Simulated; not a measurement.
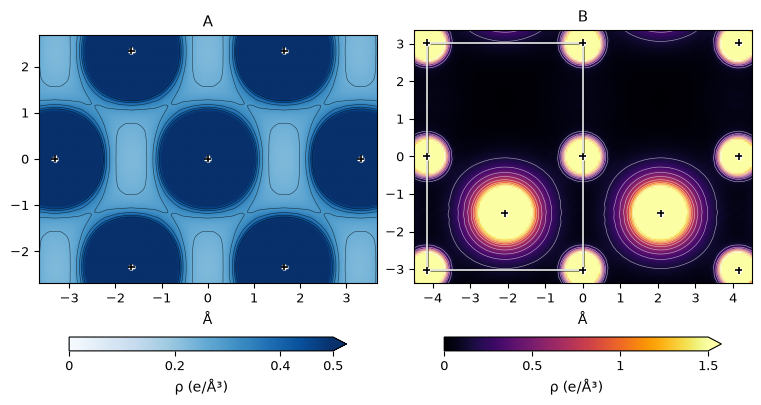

The valence charge density (pseudo) of 2 systems, each on a plane through atoms (crosses mark nuclei in the plane).

Theory: DFT, r2SCAN, PAW with the program's default frozen-core files, scalar-relativistic; relaxation of cell and atoms.

System 1: Li$_{2}$Se, the (100) plane of the conventional cell. Space group I4/mmm; changed on purpose from its base cell (in-plane strain -0.02, out-of-plane length and atoms relaxed by PAW).

```xyz
6
Lattice="2.9335 2.9335 0.0000 -2.9335 2.9335 0.0000 0.0000 0.0000 6.0468" Properties=species:S:1:pos:R:3 pbc="T T T"
Li   -1.4668    1.4668    4.5351
Li    1.4668    1.4668    1.5117
Li    1.4668    1.4668    4.5351
Li   -1.4668    1.4668    1.5117
Se    0.0000    0.0000    0.0000
Se    0.0000    2.9335    3.0234
```

System 2: Ta, the (110) plane of the conventional cell. Space group Im-3m; computed without spin polarisation.

```cif
data_structure
_symmetry_space_group_name_H-M 'P 1'
_symmetry_Int_Tables_number 1
_cell_length_a 3.3070
_cell_length_b 3.3070
_cell_length_c 3.3070
_cell_angle_alpha 90.000
_cell_angle_beta 90.000
_cell_angle_gamma 90.000
_cell_volume 36.17
loop_
_atom_site_label
_atom_site_type_symbol
_atom_site_fract_x
_atom_site_fract_y
_atom_site_fract_z
_atom_site_occupancy
Ta1 Ta 0.00000 0.00000 0.00000 1
Ta2 Ta 0.50000 0.50000 0.50000 1
```

### Which map belongs to which system?

Panel A is system 2, Ta: the plane holds Ta. Ta–Ta (2.86 Å): ρ at the midpoint is about 0.3 e/Å³. Panel B is system 1, Li$_{2}$Se: the plane holds Li and Se. Li–Se (2.57 Å): ρ at the midpoint is about 0.28 e/Å³.

Of two timed runs behind this (r2SCAN relaxation), the shorter took 7.1 s of wall time and the longer 10 s, on one thread of Intel Xeon 6975P-C (Granite Rapids). Launch command: `dft run input.yaml --threads 1 --pin off --max-ram 3072MiB --backend cpu --events-out ev --progress --plain --runs-dir out`. The hosts were shared, and the program was a development build.
